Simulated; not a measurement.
# Calculations on Ca2AsI

Part 1: A change

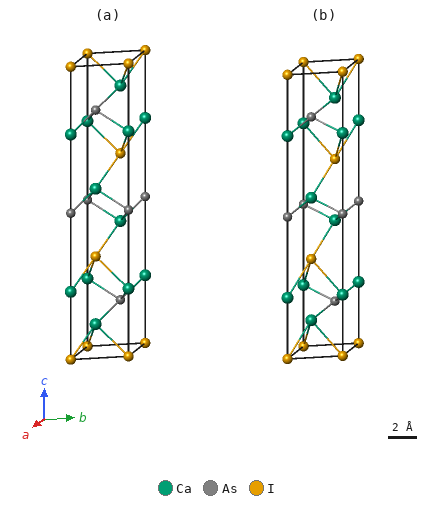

Left: a symmetric starting cell of Ca$_{2}$AsI. Right: the same structure after one change, at the same scale. A ball-and-stick model of the conventional cell (3 times the calculation's cell), seen slightly off an axis. Lengths and directions refer to the drawn axes.

Computed with an electronic-structure code, DFT PBE, scalar-relativistic, plane waves, PAW. Set-up: plane-wave cutoff 420 eV; k-point mesh 9 × 9 × 9; occupations gaussian; smearing width 0.02 eV; no spin polarisation.

Q: What was changed?

A: The cell is strained by −3.0 % along c and −4.5 % across it (volume −11.4 %) and the Ca atoms are displaced by 0.34 Å relative to the cell. No relaxation follows. The starting cell wasn't computed here and needn't be at equilibrium, so pressure and forces aren't due to the change alone.

Q: How do the computed properties respond?

A: Some distances before and after: As–Ca 2.919 → 2.645 Å, Ca–I 3.408 → 3.520 Å. The space group stays R-3m (No. 166). The pressure is 12.6 GPa (not all of it need come from the change, since the unchanged cell can be under pressure at this level too). The principal stresses (compression positive) are 8.3 GPa along c and 14.8 GPa across it. The largest forces, 3.7 eV/Å, act on 2 Ca atoms of the calculation's cell. The forces point straight back along the displacements (cosine −1.00).

Part 2: Distortion

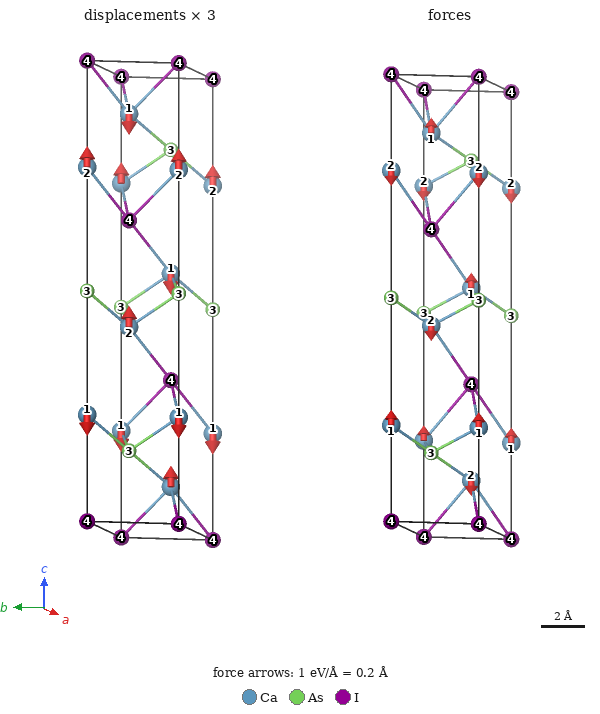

Left: a symmetric starting cell of Ca$_{2}$AsI, with red arrows for the displacements applied to it (without the part that the change of the cell carries along). Right: the displaced structure with the computed forces. Besides, the cell is strained by −3.0 % along c and −4.5 % across it (volume −11.4 %). The picture is a ball-and-stick view of the conventional cell (3 times the calculation's cell), seen from a free direction. Lengths and directions refer to the drawn axes.

These are results of an electronic-structure code, DFT PBE, scalar-relativistic, plane waves, PAW, not measurements. Set-up: plane-wave cutoff 420 eV; k-point mesh 9 × 9 × 9; occupations gaussian; smearing width 0.02 eV; no spin polarisation.

Q: Where do the forces point?

A: The Ca atoms are displaced by 0.34 Å relative to the cell: Ca1 0.34 Å along −c. No relaxation follows. The starting cell wasn't computed here and needn't be at equilibrium, so pressure and forces aren't due to the change alone. The pressure is 12.6 GPa (not all of it need come from the change, since the unchanged cell can be under pressure at this level too). The principal stresses (compression positive) are 8.3 GPa along c and 14.8 GPa across it. The largest forces, 3.7 eV/Å, act on Ca1 and Ca2; on Ca2 it points along −c. The forces point straight back along the displacements (cosine −1.00). Near-neighbour distances before and after: As–Ca 2.919 → 2.645 Å, Ca–I 3.408 → 3.520 Å. The space group stays R-3m (No. 166).

Part 3: Distortion

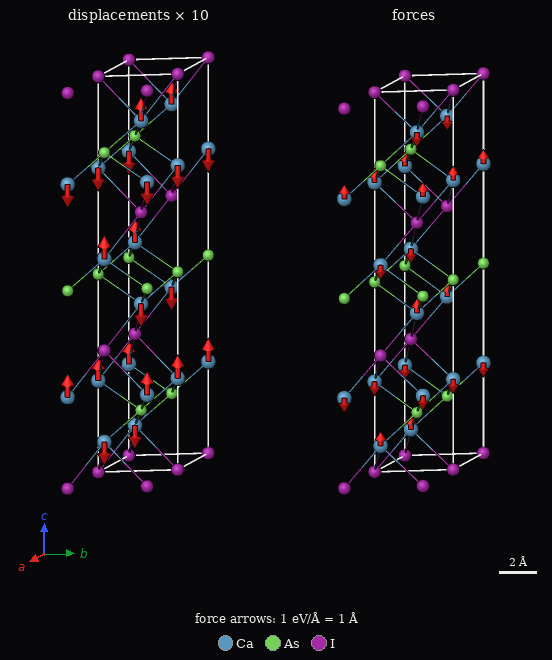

Left: a symmetric starting cell of Ca2AsI, with red arrows for the displacements applied to it (without the part that the change of the cell carries along). Right: the displaced structure with the computed forces. Besides, the cell is strained by −4.0 % along c and −1.0 % across it (volume −6.1 %). The picture is a ball-and-stick view of the conventional cell (3 times the calculation's cell), repeated 2 × 1 × 1 with one cell outlined, seen slightly off an axis. Lengths and directions refer to the drawn axes.

All numbers below come from DFT PBEsol, scalar-relativistic, plane waves, PAW. (plane-wave cutoff 420 eV; k-point mesh 9 × 9 × 9; occupations gaussian; smearing width 0.02 eV; no spin polarisation)

**Describe the distortion and the response.**

The Ca atoms are displaced by 0.14 Å relative to the cell. No relaxation follows. The starting cell wasn't computed here and needn't be at equilibrium, so pressure and forces aren't due to the change alone. The pressure is −0.3 GPa (not all of it need come from the change, since the unchanged cell can be under pressure at this level too). The principal stresses (compression positive) are −0.1 GPa along c and −0.5 GPa across it. The largest forces, 0.84 eV/Å, act on 2 Ca atoms of the calculation's cell. The forces point straight back along the displacements (cosine −1.00). Some distances before and after: Ca–I 3.408 → 3.240 Å, As–Ca 2.919 → 2.935 Å. The space group stays R-3m (No. 166).

Wall time of the runs with 4 atoms in the input: PBE single point, 30 s; PBEsol single point, 41 s. They ran on one thread (processor not recorded). Each time covers all that its run computed. The program was a development build.
